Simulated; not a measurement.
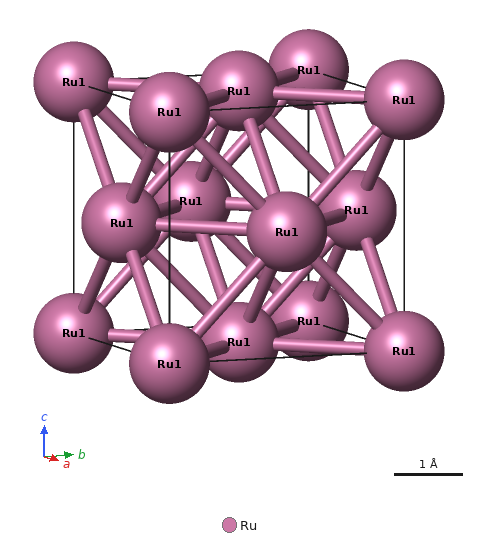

**Figure 1.** The structure as given in the input (ball-and-stick view of the cell 4 times as large as that of the calculation, set on its symmetry axes, seen slightly off an axis; atoms are numbered from 1 in the order of the input). Near neighbours in the crystal (not all of them lie inside the picture): Ru has 12 Ru at 2.66 Å.

Ru: geometry relaxation

The run: geometry relaxation of Ru (Fm-3m, 1 atom in the cell). Method and program: DFT PBEsol, scalar-relativistic, plane waves, PAW, no spin polarisation.

The structure derives from an entry of the Crystallography Open Database. Figures and captions count atoms from 1; the log counts them from 0 in places.

Input file
```yaml
crystal:
  lattice:
    - [0.0, 1.8818849034, 1.8818849034]
    - [1.8818849034, 0.0, 1.8818849034]
    - [1.8818849034, 1.8818849034, 0.0]
  atoms:
    - { symbol: Ru, position: [0.0, 0.0, 0.0] }
basis:
  ecutwfc: 420
kpoints:
  mp_grid: { grid: [20, 20, 20] }
hamiltonian:
  xc: pbesol
scf:
  occupations: { method: gaussian, width: 0.1 }
output:
  forces: true
  stress: true
  eigenvalues: true
  write_density: true
  write_potential: true
  elf: true
  volumetric_format: npy
relax:
  adjacent_minimum: "off"
  f_tol: 0.005
  max_steps: 80
  cell: { stress_tol: 0.05 }
```

Hardware: 1 thread of an x86-64 CPU, shared host.

Launched with:
```bash
dft run input.yaml --threads 1 --pin off --max-ram 3072MiB --backend cpu --events-out ev --progress --plain --runs-dir out
```

What the program printed
```
Engine: dft, x86_64-unknown-linux-gnu
Pseudopotentials: kind: paw
Pseudopotential: Ru, paw, valence charge 16, recommended cutoff 420 eV (normal), Ru.paw
Functional definition: PBEsol
  exchange = pbesol_x
  correlation = pbesol_c
Crystal: 1 atoms, lattice volume = 13.329 Å³
Basis set: ecut = 420 eV, 259 PW (Γ), exchange–correlation on 36×36×36 points (8 copies of the dense FFT grid, shifted against one another)
Bands: 12, of which v1, the nominal top of the filled ones, is band 8 counted from 1 (7 counted from 0)
Symmetry: 48 space group operations
Space group: Fm-3m (ITA 225), of the structure as read, at distance tolerance 2.4e-5 Å
k-points: 256 of 8000
Non-local potential: Ru, projectors of the file, l = 0: 3, l = 1: 2, l = 2: 2, l = 3: 1
PAW form: soft (Blöchl's): semilocal exchange-correlation on the pseudo side does not see the compensation charge
PAW frozen core: Ru, regenerated for the run's functional, and the local potential with it (the file was generated under x = pbe(κ = 0.804, μ = 0.2195149727645171), c = pbe(β = 0.06672455060314922))
PAW one-centre angular grid: Ru, 590 points (default); XC on 64 Gauss nodes
Initial density: superposition of atomic densities (neutral atoms: chi_scale 0, normalization atom), corrected by the library's trained network
Initial wavefunctions: pseudopotential atomic-orbital guess
Functional: x = pbesol(κ = 0.804, μ = 0.12345679012345678), c = pbesol(β = 0.046)
SCF iter   1: F=—  HF=-5816.387465 eV  |F-HF|=—  |Δ(HF+E_count)|=         —  Δρ=1.00e-2  dr2=6.72e-3  ethr=1.77e-3  ⟨swp⟩=5.0  Hψ=17222  notcnv=0
preconditioner: auto → none  [metal: Δε(μ)=0.005 eV  Ē_g=11.775 eV  σ=0.100 eV  W_gap=0.03  n_scr=0 (ndim 8)  ℏωp=28.8 eV  f_vac=0.000  D(μ)=1.33/eV (n_scr^D=14)]
SCF iter   2: F=—  HF=-5816.384554 eV  |F-HF|=—  |Δ(HF+E_count)|=   2.91e-3  Δρ=3.41e-3  dr2=3.24e-4  ethr=4.20e-5  ⟨swp⟩=2.2  Hψ=7339  notcnv=0
SCF iter   3: F=—  HF=-5816.384555 eV  |F-HF|=—  |Δ(HF+E_count)|=   1.02e-6  Δρ=1.58e-3  dr2=5.68e-5  ethr=2.03e-6  ⟨swp⟩=2.2  Hψ=4335  notcnv=0
SCF iter   4: F=—  HF=-5816.384569 eV  |F-HF|=—  |Δ(HF+E_count)|=   1.35e-5  Δρ=6.69e-4  dr2=1.02e-5  ethr=3.55e-7  ⟨swp⟩=1.0  Hψ=3033  notcnv=0
SCF iter   5: F=—  HF=-5816.384571 eV  |F-HF|=—  |Δ(HF+E_count)|=   2.40e-6  Δρ=1.42e-4  dr2=4.64e-7  ethr=6.39e-8  ⟨swp⟩=1.0  Hψ=3033  notcnv=0
SCF iter   6: F=-5816.384571 eV  HF=-5816.384571 eV  |F-HF|=1.32e-9  |Δ(HF+E_count)|=   1.33e-7  Δρ=1.46e-5  dr2=5.17e-9  ethr=6.25e-10  ⟨swp⟩=7.8  Hψ=17597  notcnv=0
SCF 1 converged in 6 iterations: F = -5816.384571 eV  dr2 = 5.17e-9
  greatest PAW one-centre occupation: 0.998 electrons in one spin orbital (limit 2), on the Ru atom at site 0 (counted from 0), in its partial waves of l = 0
relax step   1: F+E_penalty+E_count = -5816.38457125 eV  Δ(F+E_penalty+E_count) = +0.000e0 eV  max|allowed force component| = 0.000e0 eV/Å  Δτ_max = 0.0000 Å  P = +1.380 GPa  Ω = 13.329 Å³  (6 SCF iters, dr2 threshold 1.00e-7 eV, accepted)
Crystal: 1 atoms, lattice volume = 13.435 Å³
Initial density: handed on by an earlier stage of this run
Initial wavefunctions: those handed on with the density
iter 1 solved again at ethr=1.85e-7 eV; its pass at ethr=3.10e-3 eV (dr2=2.97e-5 eV) is discarded
SCF iter   1: F=—  HF=-5816.384564 eV  |F-HF|=—  |Δ(HF+E_count)|=         —  Δρ=5.93e-4  dr2=3.49e-5  ethr=1.85e-7  ⟨swp⟩=2.0  Hψ=20931  notcnv=0
preconditioner: auto → none  [metal: Δε(μ)=0.016 eV  Ē_g=11.683 eV  σ=0.100 eV  W_gap=0.09  n_scr=0 (ndim 8)  ℏωp=28.7 eV  f_vac=0.000  D(μ)=1.36/eV (n_scr^D=14)]
SCF iter   2: F=—  HF=-5816.384558 eV  |F-HF|=—  |Δ(HF+E_count)|=   6.24e-6  Δρ=2.79e-4  dr2=3.42e-6  ethr=1.85e-7  ⟨swp⟩=2.2  Hψ=4318  notcnv=0
SCF iter   3: F=—  HF=-5816.384558 eV  |F-HF|=—  |Δ(HF+E_count)|=   2.39e-7  Δρ=1.11e-4  dr2=5.88e-7  ethr=2.14e-8  ⟨swp⟩=2.1  Hψ=5180  notcnv=0
SCF iter   4: F=-5816.384558 eV  HF=-5816.384558 eV  |F-HF|=1.08e-9  |Δ(HF+E_count)|=   2.12e-7  Δρ=5.90e-6  dr2=1.34e-9  ethr=6.25e-10  ⟨swp⟩=5.9  Hψ=16591  notcnv=0
SCF 2 converged in 4 iterations: F = -5816.384558 eV  dr2 = 1.34e-9
relax step   2: F+E_penalty+E_count = -5816.38455845 eV  Δ(F+E_penalty+E_count) = +1.281e-5 eV  max|allowed force component| = 0.000e0 eV/Å  Δτ_max = 0.0000 Å  P = -1.308 GPa  Ω = 13.435 Å³  energy of the carried Pulay correction = -3.003e-5 eV  (4 SCF iters, dr2 threshold 1.00e-7 eV, accepted)
Crystal: 1 atoms, lattice volume = 13.383 Å³
iter 1 solved again at ethr=4.74e-8 eV; its pass at ethr=3.10e-3 eV (dr2=7.59e-6 eV) is discarded
SCF iter   1: F=—  HF=-5816.384788 eV  |F-HF|=—  |Δ(HF+E_count)|=         —  Δρ=2.90e-4  dr2=8.41e-6  ethr=4.74e-8  ⟨swp⟩=2.0  Hψ=20321  notcnv=0
preconditioner: auto → none  [metal: Δε(μ)=0.015 eV  Ē_g=11.723 eV  σ=0.100 eV  W_gap=0.09  n_scr=0 (ndim 8)  ℏωp=28.7 eV  f_vac=0.000  D(μ)=1.35/eV (n_scr^D=14)]
SCF iter   2: F=—  HF=-5816.384786 eV  |F-HF|=—  |Δ(HF+E_count)|=   2.00e-6  Δρ=1.35e-4  dr2=8.05e-7  ethr=4.74e-8  ⟨swp⟩=2.2  Hψ=4270  notcnv=0
SCF iter   3: F=—  HF=-5816.384786 eV  |F-HF|=—  |Δ(HF+E_count)|=   2.47e-8  Δρ=5.39e-5  dr2=1.39e-7  ethr=6.25e-10  ⟨swp⟩=8.1  Hψ=20354  notcnv=0
SCF iter   4: F=-5816.384786 eV  HF=-5816.384786 eV  |F-HF|=2.28e-10  |Δ(HF+E_count)|=   4.14e-8  Δρ=2.85e-6  dr2=3.29e-10  ethr=6.25e-10  ⟨swp⟩=6.8  Hψ=14734  notcnv=0
SCF 3 converged in 4 iterations: F = -5816.384786 eV  dr2 = 3.29e-10
relax step   3: F+E_penalty+E_count = -5816.38478599 eV  Δ(F+E_penalty+E_count) = -2.275e-4 eV  max|allowed force component| = 0.000e0 eV/Å  Δτ_max = 0.0000 Å  P = -0.010 GPa  Ω = 13.383 Å³  energy of the carried Pulay correction = -1.539e-5 eV  (4 SCF iters, dr2 threshold 1.00e-7 eV, accepted)
Initial wavefunctions: pseudopotential atomic-orbital guess (no wavefunctions were taken with the density)
iter 1 solved again at ethr=1.75e-7 eV; its pass at ethr=3.10e-3 eV (dr2=2.80e-5 eV) is discarded
SCF iter   1: F=—  HF=-5816.384801 eV  |F-HF|=—  |Δ(HF+E_count)|=         —  Δρ=9.71e-6  dr2=1.83e-9  ethr=1.75e-7  ⟨swp⟩=3.2  Hψ=25718  notcnv=0
eigensolver tolerance schedule: the retry pair's looser diagonalisation over-reported the residual by 15338.91 of it (diagonalisation noise at 6.47 of the residual, at the tolerance the schedule requests for it); recorded, not acted on — ethr = c·dr2/N_el stays at c = 1.0e-1
SCF iter   2: F=—  HF=-5816.384801 eV  |F-HF|=—  |Δ(HF+E_count)|=   4.64e-8  Δρ=4.84e-6  dr2=4.34e-10  ethr=1.14e-11  ⟨swp⟩=2.5  Hψ=5400  notcnv=0
SCF iter   3: F=—  HF=-5816.384801 eV  |F-HF|=—  |Δ(HF+E_count)|=  1.86e-10  Δρ=5.31e-7  dr2=2.09e-11  ethr=2.71e-12  ⟨swp⟩=2.8  Hψ=5133  notcnv=0
SCF iter   4: F=-5816.384801 eV  HF=-5816.384801 eV  |F-HF|=0.00e0  |Δ(HF+E_count)|=  9.09e-12  Δρ=2.04e-7  dr2=1.89e-12  ethr=1.00e-12  ⟨swp⟩=5.0  Hψ=11332  notcnv=0
SCF 4 converged in 4 iterations: F = -5816.384801 eV  dr2 = 1.89e-12
relax step   4: F+E_penalty+E_count = -5816.38480090 eV  Δ(F+E_penalty+E_count) = -1.491e-5 eV  max|allowed force component| = 0.000e0 eV/Å  Δτ_max = 0.0000 Å  P = -0.011 GPa  Ω = 13.383 Å³  stress off target by 1.14e-2 GPa  SCF on the basis re-selected at this cell (its energy is not comparable with the rows above)  (4 SCF iters)
```

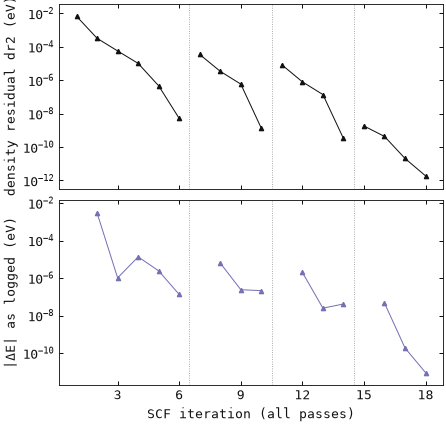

**Figure 2.** Convergence of the self-consistent field: density residual dr2 and size of the energy change against the SCF iteration. The dotted lines part the SCF passes of the relaxation: geometry steps, rejected trials and re-solves on a re-selected basis. The passes take 6, 4, 4 and 4 iterations.

```
basis re-selected at this cell: Δ(F+E_penalty+E_count) = -1.491e-5 eV, ΔP = -0.002 GPa vs the last step (what re-selecting the basis moved, of the pressure what is left beyond the Pulay correction that the steps carried, after the strain that the cell walked since its last selection, with what the two solves' SCF thresholds leave and, on support functions, any second-order correction that the steps lacked; it is no measure of the basis error at this ecutwfc). This SCF's stress stands 1.14e-2 GPa from its target on what of the cell is left free (relax.cell.stress_tol is 5.00e-2 GPa) and its largest allowed force component is 0.00e0 eV/Å (relax.f_tol is 5.00e-3 eV/Å): within both
SCF converged after 4 iterations
Free energy (F): -5816.384801 eV
Harris-Foulkes:  -5816.384801 eV  (|F-HF|=0.00e0)
Internal energy: -5816.378039 eV  (E = F + TS)
E sigma→0 (E₀):  -5816.381420 eV
Entropy (-TS):   -0.006762 eV (-6.762 meV/atom)
Fermi energy:    23.718197 eV
--- Per-component energies (eV) ---
  E_band       = -48.735409
  E_kinetic    = 514.710684
  E_local      = -1242.720923  (includes V_loc(G=0)·N_el)
  E_nonlocal   = 344.864460
  E_hartree    = 397.943994
  E_xc         = -189.741596
  E_vxc        = -239.038040  (∫ρ·V_xc dr)
  E_paw        = -3399.461168  (= ΣΔE_a)
  E_vpaw       = -222.439334  (= ΣTr[D̂ρ^β])
  E_aug_tail   = -0.000221  (compensation charges beyond the density's cutoff)
  E_ewald      = -2242.226564
  E_core_change = 0.253296  (= ΣΔE_core)
  E_smearing   = -0.006762  (= −TS)
  E_closure    = 0.000000  (closes the sum)
  Σ components = -5816.384801   (vs F -5816.384801, Δ=0.00e0)
--- Forces (eV/Å), atoms counted from 1 ---
  atom   1  Ru    -0.00000000     0.00000000     0.00000000
  max |Σ_I F_I| component: 1.07e-31 eV/Å
--- Stress (GPa, compression-positive) ---
       -0.011447      -0.000000      -0.000000
        0.000000      -0.011447      -0.000000
       -0.000000      -0.000000      -0.011447
  P = ⅓ Tr σ = -0.0114 GPa (-0.114 kbar)
--- Band table (eV; the first three rows and the last of 256) ---
  k-point 0: bands = ["-49.2783", "-18.6405", "-18.6405", "-18.6405", "15.6478", "21.0557", "21.0557", "21.0557", "23.5834", "23.5834", "38.4955", "44.1590"]
  k-point 1: bands = ["-49.2736", "-18.6695", "-18.6442", "-18.6442", "15.7567", "20.9970", "21.1025", "21.1025", "23.5524", "23.5524", "38.6792", "43.6529"]
  k-point 2: bands = ["-49.2600", "-18.7531", "-18.6551", "-18.6551", "16.0707", "20.8443", "21.2285", "21.2285", "23.4793", "23.4793", "39.1921", "42.5408"]
  k-point 255: bands = ["-49.0201", "-19.3807", "-19.3807", "-19.0643", "18.6548", "20.1682", "20.1682", "23.1974", "26.0447", "34.3177", "34.3177", "35.8500"]
--- Relaxed structure (3 steps of the walk, 3 accepted, 1 SCFs on fresh bases) ---
  F+E_penalty+E_count = -5816.38480090 eV   max|allowed force component| = 0.000e0 eV/Å   (the final SCF, on the basis selected at the relaxed cell)
  cell:  # Å, volume = 13.3834 Å³
    - [-5.47752493536276e-34, 1.8844236917040686, 1.8844236917040686]
    - [1.8844236917040686, -8.916901057567285e-35, 1.8844236917040686]
    - [1.8844236917040686, 1.8844236917040686, -1.528611609868677e-34]
  atoms:
    - { symbol: Ru, position: [0.0, 0.0, 0.0] }
```

Trajectory as extended XYZ (Å, eV, eV/Å), 4 frames, from step=1 to step=4
```
1
Lattice="0.0000 1.8819 1.8819 1.8819 0.0000 1.8819 1.8819 1.8819 0.0000" Properties=species:S:1:pos:R:3:forces:R:3 step=1 energy=-5816.38457 pressure_GPa=1.38
Ru    0.0000    0.0000    0.0000    0.0000   0.0000   0.0000
1
Lattice="0.0000 1.8868 1.8868 1.8868 0.0000 1.8868 1.8868 1.8868 0.0000" Properties=species:S:1:pos:R:3:forces:R:3 step=2 energy=-5816.38456 pressure_GPa=-1.31
Ru    0.0000    0.0000    0.0000    0.0000   0.0000   0.0000
1
Lattice="0.0000 1.8844 1.8844 1.8844 0.0000 1.8844 1.8844 1.8844 0.0000" Properties=species:S:1:pos:R:3:forces:R:3 step=3 energy=-5816.38479 pressure_GPa=-0.01
Ru    0.0000    0.0000    0.0000    0.0000   0.0000   0.0000
1
Lattice="0.0000 1.8844 1.8844 1.8844 0.0000 1.8844 1.8844 1.8844 0.0000" Properties=species:S:1:pos:R:3:forces:R:3 step=4 energy=-5816.38480 pressure_GPa=-0.01
Ru    0.0000    0.0000    0.0000    0.0000   0.0000   0.0000
```

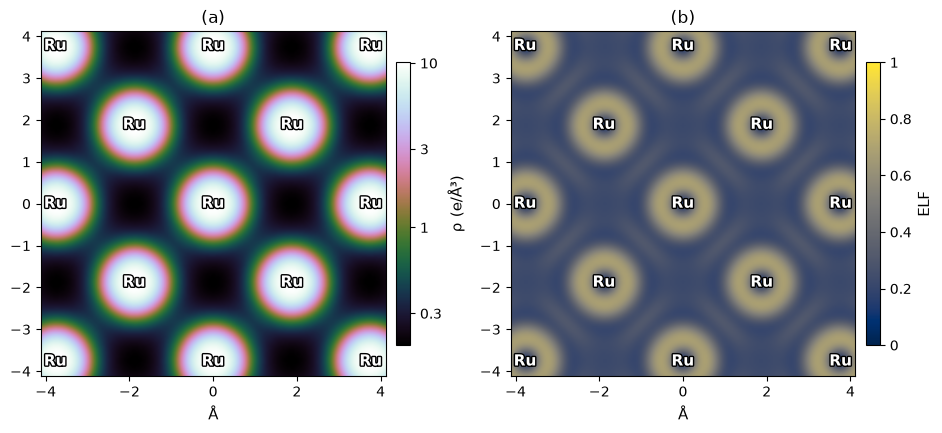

**Figure 3.** (a) valence charge density (pseudo); (b) electron localisation function on the (010) plane of the conventional cell. The plane passes through Ru nuclei. Ru–Ru (2.66 Å): the density is about 0.41 e/Å³ at the midpoint; the ELF is about 0.30 at the midpoint; no shared electron pair. Away from the nuclei the density in this plane falls to 0.19 e/Å³ at its lowest. The strong features right at Ru lie inside the PAW spheres (semicore, d or f shells) and say nothing about bonding. The plotted fields are those of the smooth pseudo-waves, so they aren't physical inside the PAW spheres.

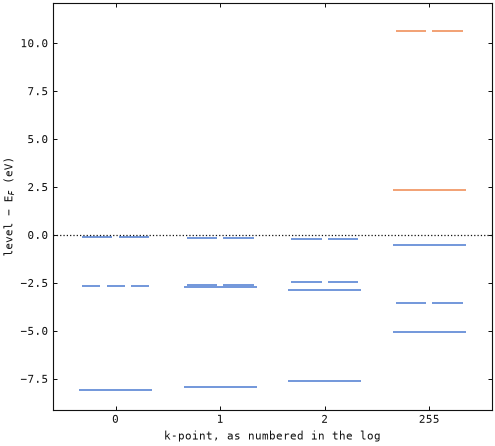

**Figure 4.** Kohn–Sham levels near the Fermi level (dotted) at the few k-points that the log prints; levels within 0.02 eV of each other stand side by side. The system is metallic on the full mesh.

Summary

- outcome: converged
- space group (tolerance 0.01 Å): Fm-3m (225)
- electrons treated: 16
- free energy: −5816.3848 eV
- Fermi energy: 23.718 eV
- gap on the k-point mesh: none (metallic)
- pressure: −0.01 GPa
- final volume: 13.38 Å³
- largest force (length of the vector) at the end: under 0.001 eV/Å
- final cell: a = 2.665 Å, b = 2.665 Å, c = 2.665 Å, α = 60.00°, β = 60.00°, γ = 60.00°
- wall time: 13 s
- peak memory: 0.48 GiB
